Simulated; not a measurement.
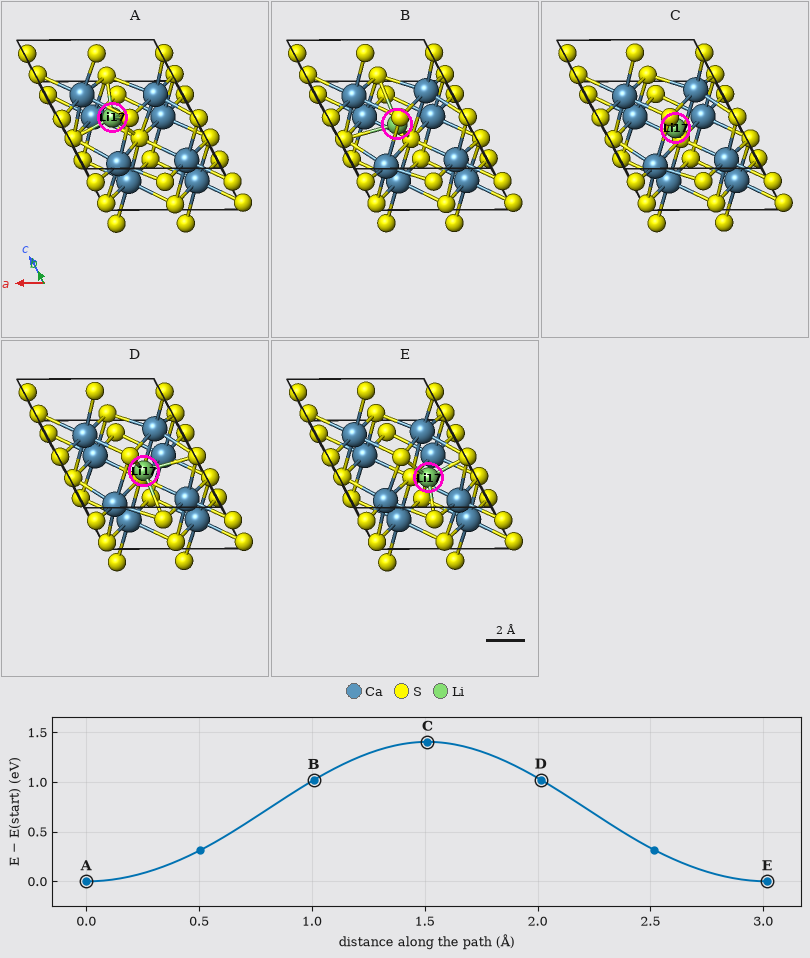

NEB run on a defect cell of composition LiCa$_{8}$S$_{8}$ (cell charge +1) (17 atoms in the cell). Images are numbered from 0 (start) to 6 (end). Frames A to E are images 0, 2, 3, 4, 6. The picture is a ball-and-stick view of the reduced simulation cell (origin moved), seen from a free direction. The moving atom is ringed, with any periodic copies. Lengths and directions refer to the drawn axes. Bonds to atoms that aren't drawn are left out.

These are results of an electronic-structure code, DFT PBEsol, scalar-relativistic, plane waves, PAW, not measurements. Settings: plane-wave cutoff 420 eV; k-point mesh 2 × 2 × 2; Gaussian smearing 0.02 eV; 5 movable images; climbing image.

What happens along the path, and what is the barrier?

The barrier is about 1.41 eV in both directions, with image 3 at the top; the ends have the same energy. The Li atom travels furthest, 2.82 Å from end to end, along [−1 1 −1], on a straight line. At the highest image its nearest neighbour (S) is 2.11 Å away, against 2.36 Å at the start, and the surrounding atoms stand up to 0.22 Å off the mean of their end positions. The band converged in 5 iterations. The largest component of the band force went from 1.7 to 0.026 eV/Å. The climbing image converged on the top of the path. Its curvatures weren't checked.

Limits of the set-up: the periodic images lie only 8.0 Å apart, so the values are limited by the cell's size; the cell is charged, on a uniform background, and energies carry no finite-size correction.

The PBEsol path search behind this (17 atoms in its input) needed 69 s of wall time on 4 threads of Intel Xeon Platinum 8488C (Sapphire Rapids), with a peak memory of 1.6 GiB. Command: `dft run input.yaml --threads 4 --pin off --max-ram 8192MiB --backend cpu --events-out ev --progress --plain --runs-dir out`. The host was shared, and the program was a development build.
